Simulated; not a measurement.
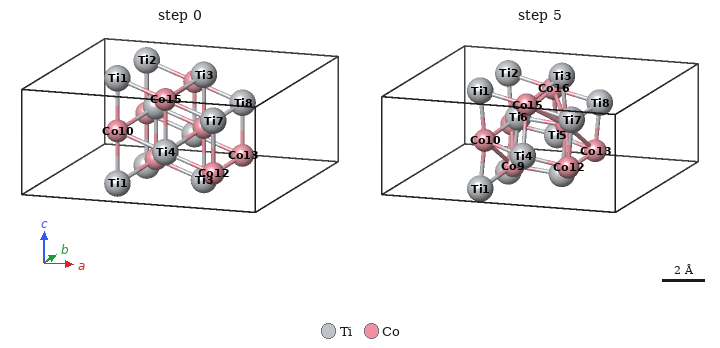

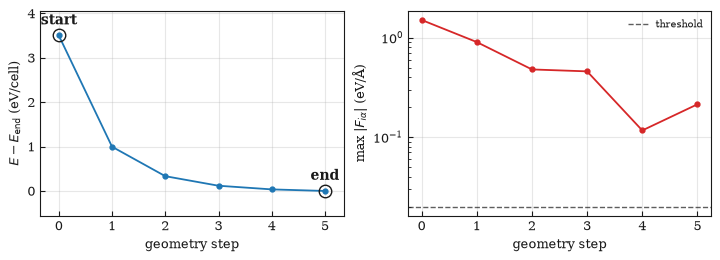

First and last geometry of a relaxation of a wire of composition TiCo, with the history of the run. A ball-and-stick model of the cell of the calculation, with the vacuum cut short, seen slightly off an axis.

Case: wire along [1 1 1], 16 atoms a period.

Method: DFT PBE, scalar-relativistic, plane waves, PAW. (plane-wave cutoff 420 eV; k-point mesh 1 × 1 × 11; occupations gaussian; smearing width 0.05 eV; collinear spin; cell relaxed at fixed a, b, alpha, beta, gamma; force threshold 0.02 eV/Å; at most 45 steps)

What do the curves and the structures tell?

Answer. The run was cut off at its time limit before the relaxation converged, so the last structure is only a point on the way. Over 5 geometry steps the energy falls by 3.504 eV per cell of the calculation. The largest force component goes from 1.5 to 0.21 eV/Å. The largest moves relative to the centre of the atoms, 0.47 Å, are those of Co atoms. Largest moves by element: Co 0.47 Å, Ti 0.36 Å. Along the periodic axis the drawn cell goes c 5.171 → 4.814 Å (−6.9 %). Near-neighbour distances that change, for instance: Co–Ti 2.586 → 3.022 Å, Co–Co 2.986 → 2.629 Å, Co–Ti 2.586 → 2.246 Å, Co–Co 2.986 → 2.697 Å. Bond angles that change, for instance: Co–Ti–Co 180.0° → 152.9°, Ti–Co–Ti 180.0° → 154.5°, Co–Ti–Co 180.0° → 154.5°. The program noted that the starting moments weren't kept. Cost: 18 min on 4 threads of Arm Neoverse V2, with other jobs on the host, peak memory 3.5 GiB.

Limits of the set-up: the k-point mesh may be coarse for a cell with partly filled bands.
